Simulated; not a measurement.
# CuB$_{24}$N$_{24}$ (cell charge +1, with a compensating background) (cell with a defect): what the fields show

Input file:

```
crystal:
  lattice:
    - [-6.2652845342, -3.6172637124, 3.2948837584]
    - [-7.5183414411, 1.446905485, -3.2948837584]
    - [-2.5061138137, -7.2345274247, -3.2948837584]
  atoms:
    - { symbol: B, position: [1.0014982688, -0.0015044083, 4.36938e-05] }
    - { symbol: B, position: [0.8337650911, 0.7910888265, 0.0423055487] }
    - { symbol: B, position: [0.8335713571, 0.0408697872, 0.7927657725] }
    - { symbol: B, position: [0.658982217, 0.5877709021, 0.0895888521] }
    - { symbol: B, position: [0.1679659272, 0.2068588764, 0.9581207476] }
    - { symbol: B, position: [0.6404182552, 0.8503467811, 0.8519414281] }
    - { symbol: B, position: [0.1748675917, 0.4529402699, 0.7042103921] }
    - { symbol: B, position: [0.6588737051, 0.0880786114, 0.5894291194] }
    - { symbol: B, position: [0.1749196189, 0.7026268515, 0.4544924147] }
    - { symbol: B, position: [0.1679270912, 0.9565660928, 0.2084641198] }
    - { symbol: B, position: [0.496451359, 0.3764011902, 0.1288180119] }
    - { symbol: B, position: [0.4738812699, 0.6399823764, 0.8947691646] }
    - { symbol: B, position: [1.0186225858, 0.2364715676, 0.7401899911] }
    - { symbol: B, position: [0.4745709502, 0.8926447124, 0.6413263481] }
    - { symbol: B, position: [1.0185392878, 0.4885940353, 0.4899437997] }
    - { symbol: B, position: [0.4965120816, 0.1271334374, 0.3780134709] }
    - { symbol: B, position: [1.0189541948, 0.7384381947, 0.2378015749] }
    - { symbol: B, position: [0.3239684153, 0.4215226643, 0.9239156375] }
    - { symbol: B, position: [0.3060048714, 0.6809934256, 0.6826266766] }
    - { symbol: B, position: [0.8614710351, 0.2711130829, 0.5257339643] }
    - { symbol: B, position: [0.3240831124, 0.9222382127, 0.4230902787] }
    - { symbol: B, position: [0.8617420251, 0.5240337235, 0.2724852664] }
    - { symbol: B, position: [0.6759897695, 0.3267152539, 0.3283016065] }
    - { symbol: B, position: [0.3330911382, 0.1662558983, 0.1678850361] }
    - { symbol: "N", position: [0.133152841, 0.543162525, 0.5447014624] }
    - { symbol: "N", position: [0.9827598128, 0.3191305436, 0.5758901089] }
    - { symbol: "N", position: [0.9834056906, 0.5740147266, 0.320175019] }
    - { symbol: "N", position: [0.7848924164, 0.1330677307, 0.6356283061] }
    - { symbol: "N", position: [0.267348605, 0.7700766772, 0.5209453613] }
    - { symbol: "N", position: [0.8024489777, 0.3725982944, 0.3741356548] }
    - { symbol: "N", position: [0.2761679823, 0.0143017117, 0.2658588588] }
    - { symbol: "N", position: [0.7851565841, 0.6339003408, 0.1344295715] }
    - { symbol: "N", position: [0.2762198817, 0.2642049277, 0.0158856641] }
    - { symbol: "N", position: [0.2672561932, 0.519373083, 0.7717394007] }
    - { symbol: "N", position: [0.5805630093, 0.9511139307, 0.7015276159] }
    - { symbol: "N", position: [0.6116049656, 0.1797211284, 0.4314477326] }
    - { symbol: "N", position: [0.1187991143, 0.7999299379, 0.3015021511] }
    - { symbol: "N", position: [0.6115960249, 0.4298547816, 0.1813109778] }
    - { symbol: "N", position: [0.1104576787, 0.0553404769, 0.0569154189] }
    - { symbol: "N", position: [0.5805285457, 0.6999066686, 0.9526834708] }
    - { symbol: "N", position: [0.1188012912, 0.2999323606, 0.8015152503] }
    - { symbol: "N", position: [0.4307012314, 0.9809723377, 0.4813168994] }
    - { symbol: "N", position: [0.445645218, 0.2209314583, 0.2225748332] }
    - { symbol: "N", position: [0.9488315621, 0.8440776314, 0.0949756289] }
    - { symbol: "N", position: [0.4303883629, 0.4798356146, 0.9828112804] }
    - { symbol: "N", position: [0.9487160766, 0.0935003316, 0.845694365] }
    - { symbol: "N", position: [0.7661311934, 0.8959538734, 0.8975284859] }
    - { symbol: "N", position: [0.3952429113, 0.7504724747, 0.7521911501] }
    - { symbol: Cu, position: [0.7031186103, 0.6080985671, 0.6101299159], spin: 2.0 }
  host:
    lattice:
      - [1.2530569068, 0.7234527425, 3.2948837584]
      - [-1.2530569068, 0.7234527425, 3.2948837584]
      - [0.0, -1.446905485, 3.2948837584]
    atoms:
      - { symbol: B, position: [0.9996975441, 0.9996975441, 0.9996975441] }
      - { symbol: "N", position: [0.3327354559, 0.3327354559, 0.3327354559] }
total_charge: 1
basis:
  ecutwfc: 420
  xc_grid: 2
kpoints:
  mp_grid: { grid: [2, 2, 2], shift: [0.5, 0.5, 0.5] }
hamiltonian:
  xc: pbe
  dispersion: d3bj
scf:
  occupations: { method: gaussian, width: 0.01 }
output:
  forces: true
  stress: false
  eigenvalues: true
  populations: true
  charged_corrections:
    defect_position: [0.71875, 0.5703125, 0.6484375]
    epsilon: [[6.5997, 0.0, 0.0], [0.0, 6.5997, 0.0], [0.0, 0.0, 3.0904]]
  write_density: true
  write_potential: true
  elf: true
  volumetric_format: npy
magnetization:
  spin_polarized: true
relax:
  adjacent_minimum: "off"
  f_tol: 0.025
  max_steps: 45
```

Launched as:

```sh
dft run input.yaml --threads 4 --pin off --max-ram 6144MiB --backend cpu --events-out ev --progress --plain --runs-dir out
```

The fields are those of the relaxed geometry.

The program warned that a starting moment wasn't kept; spin-polarised, but the moments vanished.

The calculation used DFT PBE+D3(BJ), scalar-relativistic, plane waves, PAW.

Core electrons are frozen (PAW), and the valence fields are smoothed inside the atomic spheres.

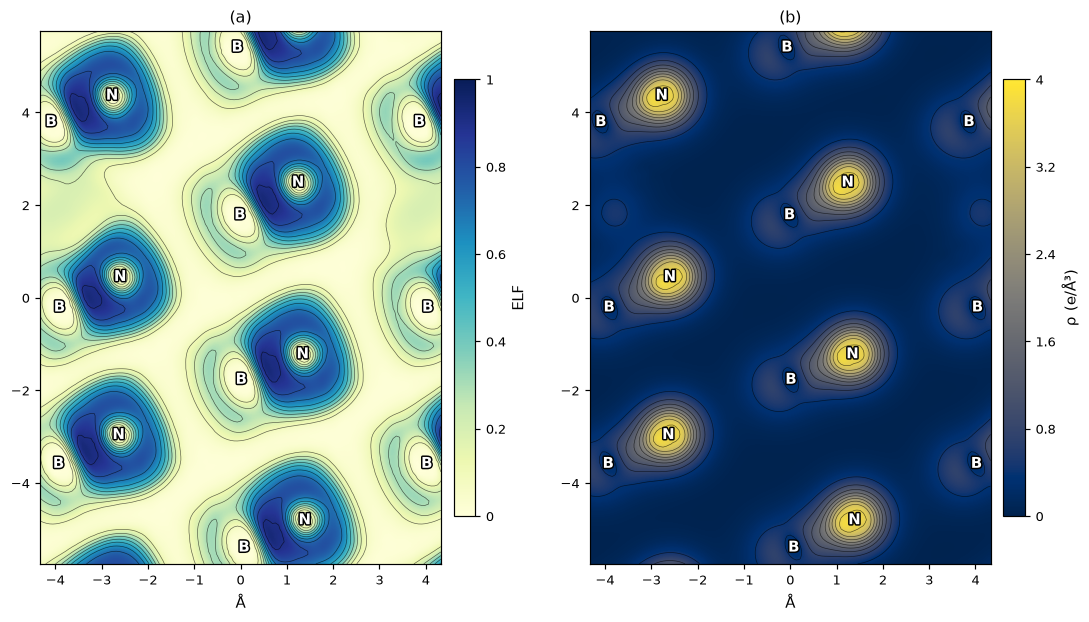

Figure 1. (a) electron localisation function; (b) valence charge density (pseudo) on the (011̄) plane of the calculation cell.

Question: What does the map show?

Answer: The section cuts through B and N sites.
Atoms just off the plane (Cu, 0.9 Å away) can leave unmarked features too.
B–N (1.45 Å): ρ is about 1.8 e/Å³ halfway; the ELF peaks at about 0.95 between the atoms: a polar covalent bond.

Between the atoms the lowest density in this plane is 0.02 e/Å³.
The ELF also peaks beside N, away from the bonds: lone-pair regions.

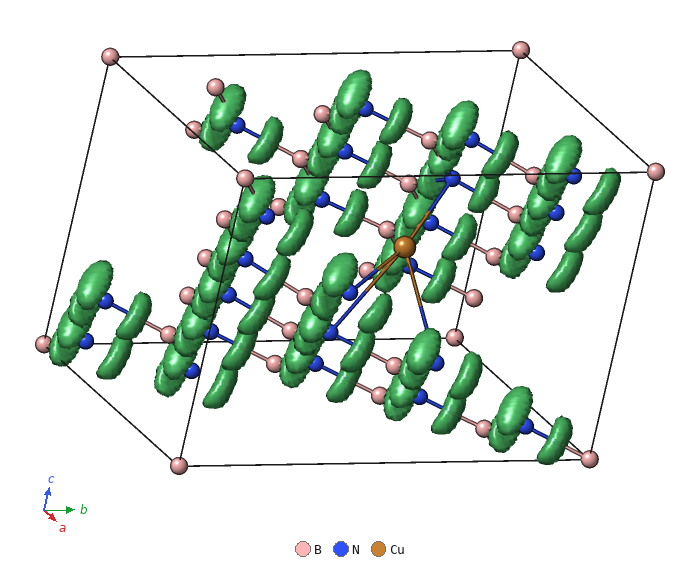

Figure 2. Isosurface of the ELF at 0.85 (green), seen slightly off an axis. Core shells and regions of very low density are left out. Sticks mark near contacts.

Question: Describe the localisation domains.

Answer: The surface consists of 72 regions between bonded B–N atoms (shared pairs), counted in one cell of 49 atoms. Regions shared between cells count once.


B–N (1.43 Å): the ELF peaks at about 0.95 between the atoms (a shared but strongly polarised pair). Cu–N (1.94 Å): the ELF peaks at about 0.75 in the valence shell of N, 0.6 Å from its nucleus, and is about 0.25 at the midpoint.

Question: Does the calculation make it a metal, or give it a gap?

Answer: It is gapped, with a Kohn–Sham gap of 3.8 eV on the k-point mesh (the band edges may lie off the mesh, which would make the gap smaller).

Run time: a run of the PBE+D3(BJ) relaxation behind this (49 atoms in its input) took 13 min (wall time) on 4 threads of Arm Neoverse V1, with a peak memory of 1.8 GiB. The machine was shared with other jobs. The program was a development build.
